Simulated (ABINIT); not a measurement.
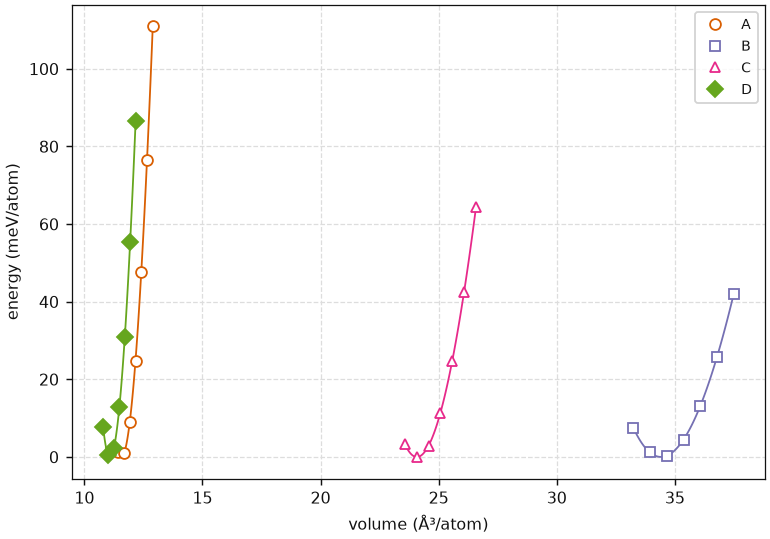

The figure shows the energy against volume, with one curve for each compound, for HfN, LaBi, LaS and ZrN (all in space group Fm-3m (No. 225)). The labels are replaced by letters.

Method: plane-wave DFT, no spin polarisation; energies at scaled volumes of the given cell, shape and fractions fixed, counted from the fit's minimum, third-order Birch-Murnaghan fit (ABINIT 10.8.3). Level: LDA.

- occupations: Fermi–Dirac
- smearing width: 0.05 eV
- potentials: JTH PAW LDA v2.0

> Which letter stands for which compound?

A: ZrN; B: LaBi; C: LaS; D: HfN.

Limits of the calculation: cutoff too low for stress (HfN); pressures at fixed basis lie under the slope of the energies; spin-orbit coupling left out, heavy elements (LaBi); the cutoff is too low for a sound stress, which is left out (ZrN, LaBi, HfN).

Time and hardware: 4 timed runs behind this (LDA equation of state; inputs of 2 atoms) needed 86 s to 2.8 min of wall time each, on one thread of Arm Neoverse V1 or Arm Neoverse V2. Launch command: `abinit run.abi > log 2>&1`. The hosts were shared, so the times are rough.
